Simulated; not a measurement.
RbHO

```cif
data_structure
_symmetry_space_group_name_H-M 'P 1'
_symmetry_Int_Tables_number 1
_cell_length_a 4.1564
_cell_length_b 4.1801
_cell_length_c 5.9659
_cell_angle_alpha 90.000
_cell_angle_beta 103.622
_cell_angle_gamma 90.000
_cell_volume 100.74
loop_
_atom_site_label
_atom_site_type_symbol
_atom_site_fract_x
_atom_site_fract_y
_atom_site_fract_z
_atom_site_occupancy
Rb1 Rb 0.17468 0.25000 0.28763 1
Rb2 Rb 0.82532 0.75000 0.71237 1
H1 H 0.47628 0.25000 0.91677 1
H2 H 0.52372 0.75000 0.08323 1
O1 O 0.32295 0.25000 0.76817 1
O2 O 0.67705 0.75000 0.23183 1
```

Space group P2₁/m; a structure from a database of computed crystals, not necessarily the ambient phase; started from the database structure prototype, which need not be the ambient phase; not relaxed (largest force 0.5 eV/Å).

Computed with DFT, dielectric-dependent PBE0 (fraction 1/eps_inf of PBE), plane waves, PAW.

> Predict the valence pseudo-density and electron localisation function between the atoms.

O–H (0.96 Å): ρ at the midpoint is about 3.6 e/Å³; the ELF climbs to about 0.95 towards the hydrogen, as it does in any bond to H: an ordinary covalent bond to hydrogen.
Rb–O (2.79 Å): ρ is about 0.14 e/Å³ halfway; the ELF is about 0.05 at the midpoint; a largely ionic contact.

> Does the calculation make it a metal, or give it a gap?

It is gapped, with a Kohn–Sham gap of 7.2 eV on the k-point mesh (the band edges may lie off the mesh, which would make the gap smaller).

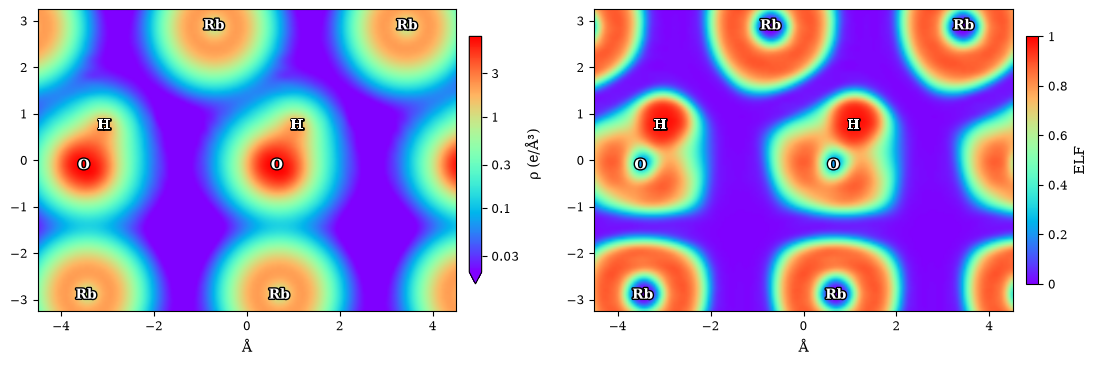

Computed valence pseudo-density and electron localisation function on the (010) plane of the conventional cell, in this order. 

In a PAW calculation such maps are meaningful between the atoms, not at the nuclei.

Time and hardware: the run behind this (6 atoms in its input) needed 80 s of wall time on 4 threads of AMD EPYC 7R43 (Zen 3), with a peak memory of 2.1 GiB. The command was `dft run input.yaml --threads 4 --pin off --max-ram 5529MiB --backend cpu --events-out ev --progress --plain --runs-dir out`. The host was shared, so the time is rough. The program was a development build.
